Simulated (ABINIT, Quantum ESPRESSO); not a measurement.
Misses of the computed electronic dielectric constant against measured values for 8 crystals, in order of the measured value (1.93 to 6.52). Calculated with ABINIT, Quantum ESPRESSO for static lattices; spin-orbit coupling is off unless named.

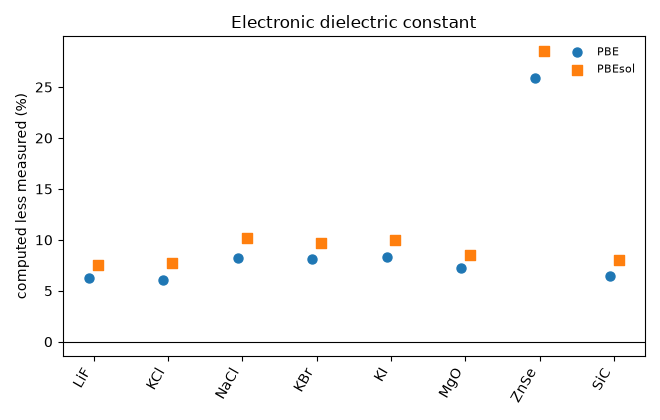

Question: Read the plot: how do the levels err?

Answer: PBE lies closest. Mean absolute errors: PBE 9.6, PBEsol 11.3 %; mean signed errors: PBE +9.6, PBEsol +11.3. The worst miss is PBEsol on ZnSe (+28.6). Measured values are compiled from printed reference works.

Hardware: 16 runs behind this, on 1 to 4 threads or MPI ranks of various Arm Neoverse and Intel Xeon processors. The version of Quantum ESPRESSO was 7.5.
